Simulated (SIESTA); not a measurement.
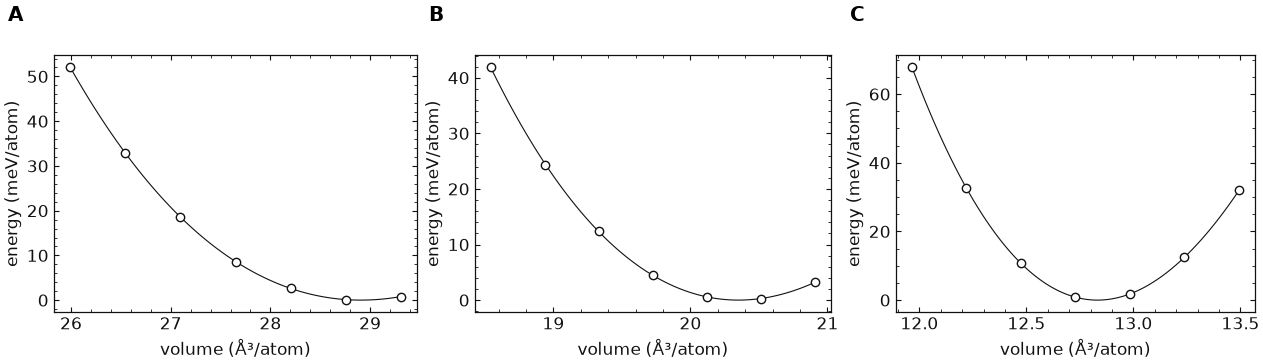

Each panel shows the energy against volume for one of these solids: Sn, I4_1/amd (No. 141); W₂C, P-3m1 (No. 164); ZnS, F-43m (No. 216).

Computed with SIESTA 5.4.2: DFT in numerical atomic orbitals with pseudopotentials, no spin polarisation; energies at scaled volumes of the given cell, shape and fractions fixed, counted from the fit's minimum, third-order Birch-Murnaghan fit. Level: PBE.

Match the panels to the solids.

Answer. A is Sn (energy from 0.10 meV/atom to 52.08 meV/atom, V0 28.91 Å³/atom, B0 46.5 GPa); B is ZnS (energy from 0.20 meV/atom to 41.91 meV/atom, V0 20.35 Å³/atom, B0 70.3 GPa); C is W₂C (energy from 0.85 meV/atom to 67.82 meV/atom, V0 12.83 Å³/atom, B0 328 GPa).

For Sn, limits of the calculation: mulliken charges mean little with such far-reaching orbitals; the atomic fractions, and in a volume scan the shape, are frozen while scaling, which makes layered, chain and framework solids too stiff.

For W₂C, limits of the calculation: mulliken charges mean little with such far-reaching orbitals; short basis over semicore shells; the atomic fractions, and in a volume scan the shape, are frozen while scaling, which makes layered, chain and framework solids too stiff.

For ZnS, limits of the calculation: mulliken charges mean little with such far-reaching orbitals; short basis over semicore shells; valence orbitals made in semicore potential.

Run times: 3 timed runs behind this (PBE equation of state; inputs of 2 to 3 atoms) took 8.3 to 34 min of wall time each, on one thread of Intel Xeon at 2.5 GHz (Skylake/Cascade Lake) or Intel Xeon at 2.7 GHz. The hosts were shared with other jobs, which can slow a run.
